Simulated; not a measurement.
**Phonon calculation, with input and output: AlCu₃ (part 2 of 2)**

The same run, continued: AlCu₃ (8 atoms in the cell); DFT PBEsol, scalar-relativistic, plane waves, PAW, no spin polarisation; cutoff 420 eV, 12×12×8 k-mesh, Fermi–Dirac smearing of 0.15 eV. The structure derives from a Materials Project entry. It belongs to a series of runs on one base structure; here: phonon dispersion, density of states and thermodynamics.

Geometry of the input (Å; fractional positions):
```
5.1446  0.0000  0.0000
-2.5723  4.4554  0.0000
0.0000  0.0000  4.1761
Al 0.6667  0.3333  0.2500
Al 0.3333  0.6667  0.7500
Cu 0.3306  0.1653  0.7500
Cu 0.8347  0.1653  0.7500
Cu 0.8347  0.6694  0.7500
Cu 0.6694  0.8347  0.2500
Cu 0.1653  0.8347  0.2500
Cu 0.1653  0.3306  0.2500
```

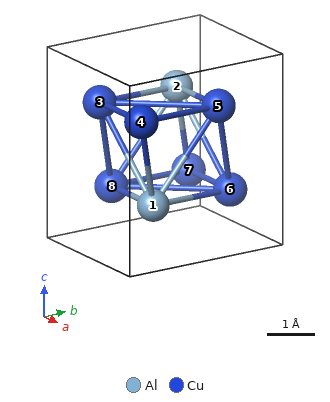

Fig. 1: The structure (ball-and-stick view of the cell of the calculation, seen slightly off an axis; atoms are numbered from 1 in the order of the input). An atom can appear more than once, as a periodic image.

### Output, continued
```
  k-point 0: bands = ["-97.4351", "-97.4264", "-97.4264", "-97.4258", "-97.4218", "-97.4218", "-54.9935", "-54.9935", "-54.9915", "-54.9835", "-54.9835", "-54.9726", "-54.9660", "-54.9660", "-54.9556", "-54.9471", "-54.9401", "-54.9302", "-54.9302", "-54.9185", "-54.8851", "-54.8851", "-54.8814", "-54.8814", "4.6595", "9.1025", "10.2188", "10.2188", "10.3240", "10.4071", "10.4465", "10.7250", "10.7250", "11.0783", "11.0783", "11.1089", "11.1089", "11.7222", "11.7336", "11.7385", "11.8554", "11.8554", "12.0052", "12.0052", "12.4376", "12.4376", "12.5253", "12.5253", "12.7080", "12.7080", "12.7352", "12.7352", "12.8637", "13.2037", "13.2426", "13.3030", "13.5979", "14.1200", "14.1200", "14.6520", "15.3768", "15.3768", "17.0614", "20.2183", "21.1214", "21.1214", "21.2356", "21.2356", "22.2751", "22.6107", "22.6107", "23.4554", "23.9901"]
  k-point 1: bands = ["-97.4348", "-97.4263", "-97.4263", "-97.4262", "-97.4220", "-97.4220", "-54.9955", "-54.9955", "-54.9894", "-54.9853", "-54.9853", "-54.9716", "-54.9623", "-54.9623", "-54.9559", "-54.9481", "-54.9401", "-54.9302", "-54.9302", "-54.9205", "-54.8850", "-54.8850", "-54.8816", "-54.8816", "4.7976", "9.0180", "10.1739", "10.2537", "10.2537", "10.3704", "10.5233", "10.7274", "10.7274", "11.0382", "11.0382", "11.1301", "11.1301", "11.4219", "11.7864", "12.0057", "12.0057", "12.0587", "12.0587", "12.0991", "12.3709", "12.4223", "12.4223", "12.4711", "12.4711", "12.7342", "12.7342", "12.7677", "12.7677", "13.1538", "13.2274", "13.2999", "13.6352", "14.0408", "14.0408", "14.7062", "15.3263", "15.3263", "17.9482", "19.6469", "20.1122", "20.1122", "20.3899", "20.3899", "21.3414", "23.7791", "23.7791", "24.2957", "25.1076"]
  k-point 2: bands = ["-97.4337", "-97.4272", "-97.4258", "-97.4258", "-97.4225", "-97.4225", "-54.9987", "-54.9987", "-54.9897", "-54.9897", "-54.9834", "-54.9689", "-54.9571", "-54.9541", "-54.9541", "-54.9509", "-54.9398", "-54.9307", "-54.9307", "-54.9255", "-54.8847", "-54.8847", "-54.8820", "-54.8820", "5.2073", "8.6306", "9.8216", "10.1691", "10.3324", "10.3324", "10.6773", "10.6773", "10.8200", "11.0240", "11.0240", "11.2598", "11.2598", "11.2738", "11.7921", "11.9256", "12.0476", "12.0476", "12.3107", "12.3609", "12.3609", "12.3809", "12.3809", "12.4739", "12.4739", "12.7391", "12.7391", "12.9296", "12.9296", "12.9697", "13.2328", "13.2910", "13.7977", "13.7977", "13.8252", "14.7353", "15.1409", "15.1409", "18.7528", "18.9183", "18.9183", "19.1941", "19.1941", "19.6951", "20.2181", "25.3429", "25.3429", "25.9964", "27.0739"]
  k-point 94: bands = ["-97.4277", "-97.4277", "-97.4269", "-97.4269", "-97.4241", "-97.4241", "-54.9962", "-54.9962", "-54.9881", "-54.9881", "-54.9728", "-54.9728", "-54.9572", "-54.9572", "-54.9410", "-54.9410", "-54.9358", "-54.9358", "-54.9133", "-54.9133", "-54.9126", "-54.9126", "-54.8860", "-54.8860", "8.4668", "8.4668", "8.8576", "8.8576", "9.4839", "9.4839", "10.8760", "10.8760", "11.1915", "11.1915", "11.2848", "11.2848", "11.3104", "11.3104", "11.4379", "11.4379", "11.7609", "11.7609", "12.0184", "12.0184", "12.0536", "12.0536", "12.3699", "12.3699", "12.4210", "12.4210", "12.7533", "12.7533", "12.8391", "12.8391", "13.0284", "13.0284", "13.1189", "13.1189", "13.3585", "13.3585", "17.2886", "17.2886", "18.6388", "18.6388", "19.9222", "19.9222", "24.2001", "24.2001", "24.5925", "24.5925", "25.1877", "25.1877", "25.4994"]
--- Phonons (Γ-DFPT): 4 representative perturbations + reference (Σ response iterations 15) ---
  ASR residual: 2.796e-4 → 0.000e0 eV/Å²; symmetrization residual: 4.175e-6 eV/Å²
  ASR residual per site (eV/Å²): 6.43e-6 6.43e-6 2.73e-4 2.73e-4 2.80e-4 2.73e-4 2.73e-4 2.80e-4
  Γ frequencies (cm⁻¹): 0.00 0.00 0.00 119.64 119.64 129.76 137.31 137.31 142.76 142.76 170.74 172.68 185.28 185.28 193.35 193.35 214.24 230.22 284.51 296.39 296.39 308.01 308.01 311.15
--- Phonons (arbitrary-q DFPT): 6 irreducible q on the 2×2×4 mesh ---
  q = [0.0000, 0.0000, 0.0000] (star 1, of the zone-centre solve; hermiticity 1.01e-6, symmetrization 5.95e-8): -0.00 -0.00 0.00 119.64 119.64 129.76 137.31 137.31 142.76 142.76 170.74 172.68 185.28 185.28 193.35 193.35 214.24 230.22 284.51 296.39 296.39 308.01 308.01 311.15
  q = [0.0000, 0.0000, 0.2500] (star 2, 4 solved perturbations in 1432 linear systems a pass and spin channel, the states on 592 of 1152 k-point pairs; hermiticity 4.69e-7, symmetrization 3.65e-8): 52.90 52.90 112.10 117.34 117.34 130.15 132.55 132.55 143.24 143.24 163.67 164.23 182.99 182.99 183.64 183.64 211.75 224.23 292.83 301.05 301.05 303.96 310.08 310.08
  q = [0.0000, 0.0000, -0.5000] (star 1, 4 solved perturbations in 895 linear systems a pass and spin channel, the states on 370 of 1152 k-point pairs; hermiticity 1.29e-6, symmetrization 5.93e-8): 94.51 94.51 94.51 94.51 147.85 147.85 151.88 151.88 151.88 151.88 166.04 166.04 174.70 174.70 174.70 174.70 212.21 212.21 298.19 298.19 308.05 308.05 308.05 308.05
  q = [0.0000, -0.5000, 0.0000] (star 3, 9 solved perturbations in 2400 linear systems a pass and spin channel, the states on 370 of 1152 k-point pairs; hermiticity 4.47e-5, symmetrization 2.43e-5): 89.63 92.19 94.37 97.11 136.12 140.42 153.36 160.23 162.19 163.08 163.38 169.63 173.87 181.18 193.96 199.56 210.27 216.59 285.09 289.01 289.88 292.13 299.47 302.15
  q = [0.0000, -0.5000, 0.2500] (star 6, 9 solved perturbations in 3840 linear systems a pass and spin channel, the states on 592 of 1152 k-point pairs; hermiticity 2.21e-5, symmetrization 1.62e-5): 103.01 106.13 113.47 114.72 134.60 142.67 143.64 152.32 154.33 155.99 160.93 173.79 178.08 186.15 189.61 190.28 207.77 218.41 284.86 287.35 294.47 296.53 297.44 303.10
  q = [0.0000, -0.5000, -0.5000] (star 3, 9 solved perturbations in 2400 linear systems a pass and spin channel, the states on 370 of 1152 k-point pairs; hermiticity 1.91e-5, symmetrization 4.86e-6): 123.80 123.80 133.40 133.40 133.70 133.70 140.37 140.37 140.82 140.82 149.71 149.71 181.54 181.54 196.95 196.95 213.19 213.19 285.67 285.67 295.09 295.09 300.72 300.72
  sum rule: each row above includes the acoustic sum rule's correction from the zone centre's row sums; it moved no ω² by more than (1.09 cm⁻¹)²
  mesh force constants: q→R imaginary residual 5.07e-18; ASR residual 2.796e-4 → 0.000e0 eV/Å²; symmetrization residual 8.882e-15 eV/Å²
  interpolated dispersion: 75 rows × 24 modes
  density of states and harmonic sums: on the 14×14×16 q-mesh, interpolated from the force constants of a 2×2×4 supercell (no non-analytic term)
  largest difference from the sums on the solved wave vectors: F 4.24e-2 eV, S 5.84e-5 and C_V 1.61e-5 eV/K
  zero-point energy: 0.282271 eV/cell   skipped modes (ω ≤ 0): 3   left out of the sums: 3.99e-5 of the cell's modes: C_V's classical limit lies that fraction below 3 k_B per atom; for a crystal, a wire or a layer, F and S can be off by more, and a phonons.interpolated_qmesh denser along its periods is the remedy for the sampling
```

### File phthermo.tsv
```
# format = dft-phthermo/1
# interpolated_qmesh = 14 14 16
# force_constants_supercell = 2 2 4
# non_analytic_term = not included (the non-analytic LO-TO correction is not applied to the interpolated dynamical matrix; polar crystals: no LO-TO splitting at GAMMA, and LO and other optical branches, acoustic branches and sound speeds, and with them the density of states and the thermodynamics, can be off between the wave vectors that the force constants were sampled on, most near GAMMA; a larger extent of the force constants narrows that region and is not shown to mend the acoustic slopes)
# zero_point_energy_ev = 2.8227099948e-1
# n_skipped_modes = 3
# share_of_modes_left_out = 3.9859693878e-5
# rigid_motions_known_by = geometry
# t_k	f_vib_ev	s_ev_per_k	c_v_ev_per_k
0.0000	2.8227099948e-1	0.0000000000e0	0.0000000000e0
100.0000	2.5978276011e-1	6.9986154867e-4	1.1777664954e-3
200.0000	1.3519310705e-1	1.7386143412e-3	1.7538486429e-3
300.0000	-7.8030892107e-2	2.4863579654e-3	1.9169068612e-3
400.0000	-3.5592908361e-1	3.0477522882e-3	1.9805207292e-3
500.0000	-6.8375581421e-1	3.4933610542e-3	2.0112612883e-3
600.0000	-1.0520425149e0	3.8617029413e-3	2.0283213450e-3
700.0000	-1.4542775210e0	4.1752125761e-3	2.0387341969e-3
800.0000	-1.8857300585e0	4.4479220207e-3	2.0455441013e-3
900.0000	-2.3428152379e0	4.6891394148e-3	2.0502366264e-3
1000.0000	-2.8227258918e0	4.9053369928e-3	2.0536050540e-3
```

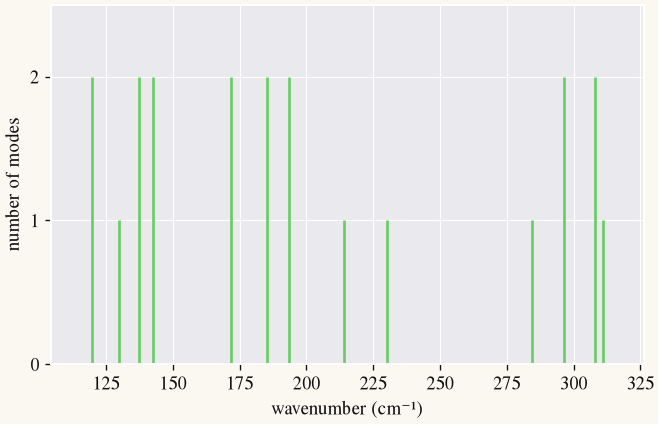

Fig. 2: Optical phonons at the zone centre (no LO–TO term); neighbouring modes closer than 3 cm⁻¹ are counted in one stick. 21 modes from 120 to 311 cm⁻¹, none imaginary.

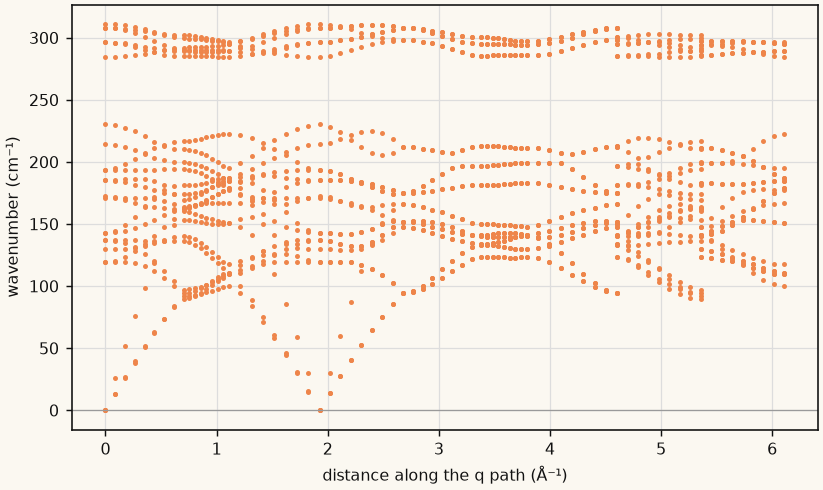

Fig. 3: Phonon frequencies along the path of the input (imaginary ones negative). The highest is 311 cm⁻¹; no branch is clearly imaginary on this path.

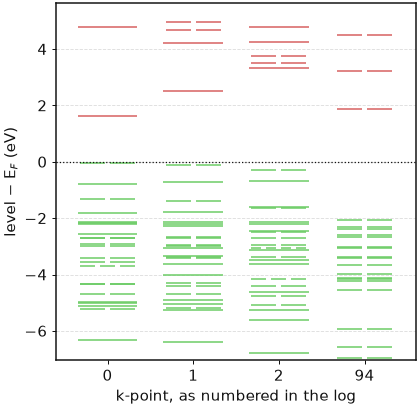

Fig. 4: Kohn–Sham levels near the Fermi level (dotted) at the few k-points that the log prints; levels within 0.02 eV of each other stand side by side. The system is metallic on the full mesh.

Run time: a run of the PBEsol phonon calculation behind this took 58 min of wall time on 4 threads of Arm Neoverse V2, with a peak memory of 8.2 GiB. Launch command: `dft run input.yaml --threads 4 --pin off --max-ram 12288MiB --backend cpu --events-out ev --progress --plain --runs-dir out`. The host was shared, and the program was a development build.
